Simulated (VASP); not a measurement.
Input file:

```
PREC     = Accurate       # precision mode
ENCUT    = 520            # plane-wave cutoff, eV
EDIFF    = 1E-7           # SCF threshold, eV
ISMEAR   = -1             # smearing method
SIGMA    = 0.05           # smearing width, eV
LREAL    = False          # projectors in reciprocal space
LASPH    = True           # aspherical terms in the spheres
NELM     = 100            # most SCF steps
ALGO     = Normal         # electronic algorithm
ISIF     = 2              # what is computed and relaxed
LWAVE    = False          # write WAVECAR
LCHARG   = True           # write CHGCAR
GGA      = PS             # functional
LELF     = True           # ELF
LVHAR    = True         
NBANDS   = 16             # bands
```

Run with:

```sh
cat potpaw_PBE.64/Hg/POTCAR potpaw_PBE.64/S/POTCAR > POTCAR
mpirun -np 1 vasp_std > vasp.out
```

Below, planes, directions and counts refer to the conventional cell (a = 5.58 Å, b = 5.58 Å, c = 5.58 Å, α = 90.00°, β = 90.00°, γ = 90.00°).

Space group Fm-3m; a cell that goes back to a database of computed crystals (as listed there, or changed since), not necessarily the ambient phase; computed pressure about −5 GPa in this cell.

Level of theory: Kohn-Sham DFT of a periodic cell, PBEsol, VASP PAW PBE potentials, recommended in VASP 6.6.1.

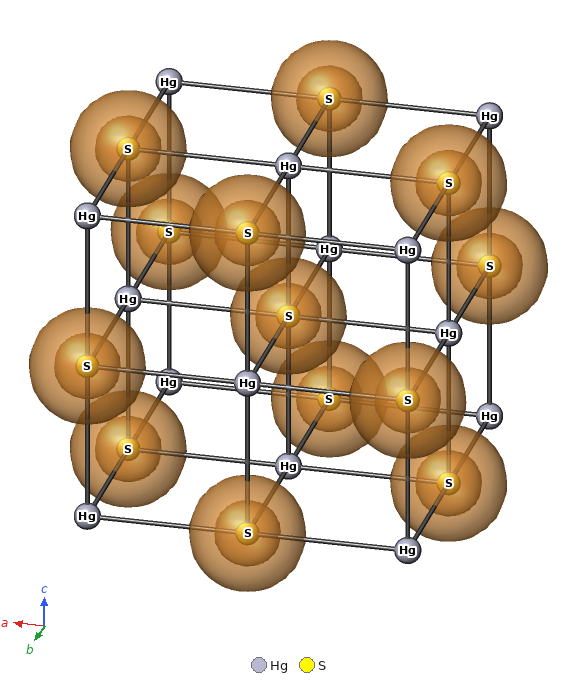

HgS. Isosurface of the ELF at 0.8 (orange), seen at an oblique angle. Core shells and regions of very low density are left out. Sticks mark near contacts.

Core electrons are frozen (PAW), and the valence fields are smoothed inside the atomic spheres.

> Where are the electrons localised?

At this value the surface marks out four regions wrapped around S (the valence shell of each), counted in one cell of 8 atoms. Regions shared between cells count once. Profiles from the grid: Hg–S (2.79 Å): the ELF peaks at about 0.85 in the valence shell of S, 0.8 Å from its nucleus, and drops to about 0.20 between the two atoms.

Run time: the PBEsol single point behind this (2 atoms in its input) took 10 s of wall time on one MPI rank of Intel Xeon 6975P-C (Granite Rapids). The host was shared, so the time is rough.
